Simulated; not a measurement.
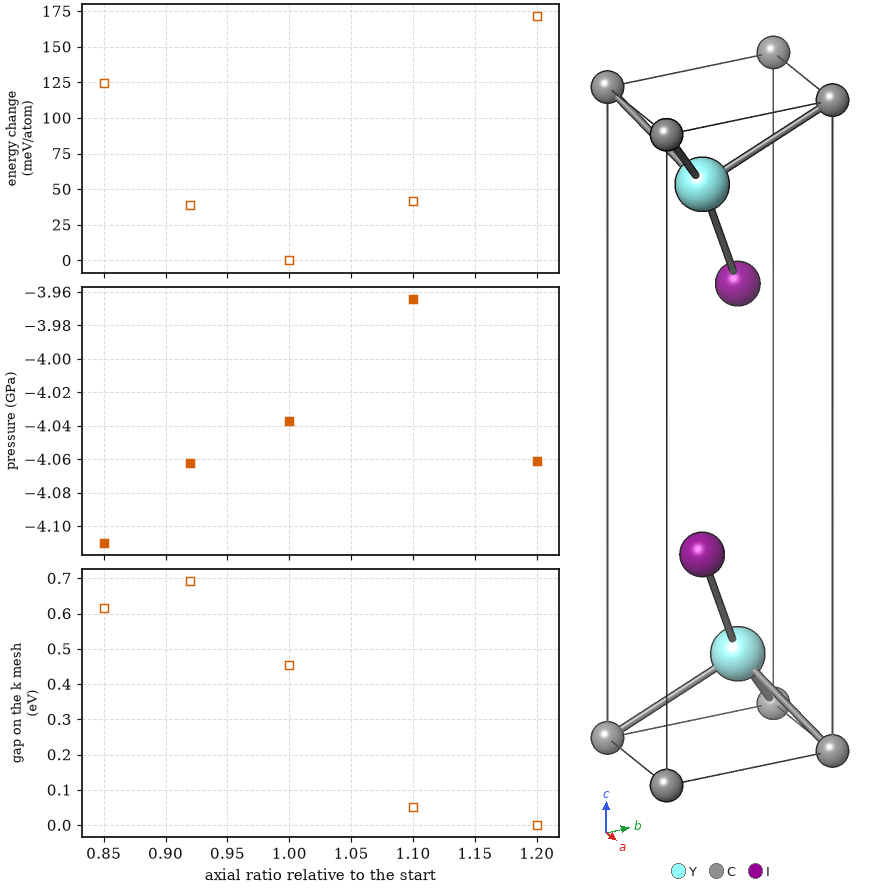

The picture above shows the energy change, pressure and gap on the k mesh against relative axial ratio for Y₂CI₂, space group P-3m1 (No. 164). The cell is drawn beside the plot.

Cell as given: a = 3.878 Å, b = 3.878 Å, c = 11.069 Å, α = 90.00°, β = 90.00°, γ = 120.00°; 5 atoms.

Calculation: deformation of a crystal at fixed volume, lengths along the axis scaled against those across it, fractional coordinates fixed, by plane-wave density functional theory with PAW datasets, free energies less that of the undisturbed cell, pressure positive in compression; scalar-relativistic. Level: LDA, no spin polarisation.

- wave cutoff: 420 eV
- k mesh: 12×12×4
- occupations: Gaussian
- smearing width: 0.05 eV
- k shift: (0, 0, 0) (mesh steps)
- start: as given
- path: axial
- axis direction: (0, 0, 1) (Cartesian unit vector)

The numbers behind the figure:

```
axial ratio relative to the start  energy change (meV/atom)  pressure (GPa)  gap on the k mesh (eV)
                             0.85                       124          -4.110                   0.616
                             0.92                        39          -4.062                   0.692
                             1.00                         0          -4.037                   0.455
                             1.10                        41          -3.964                   0.052
                             1.20                       171          -4.061                   0.000
```

Limits of the calculation: gap closes along the scan on a mesh chosen for the insulator; reference crystal is not relaxed; the atomic fractions, and in a volume scan the shape, are frozen while scaling, which makes layered, chain and framework solids too stiff.

Cost: 5 of the runs behind this (LDA single point; inputs of 5 atoms) took 19 to 22 s of wall time each (median 21 s), on one thread (processor not recorded). The program was a development build.
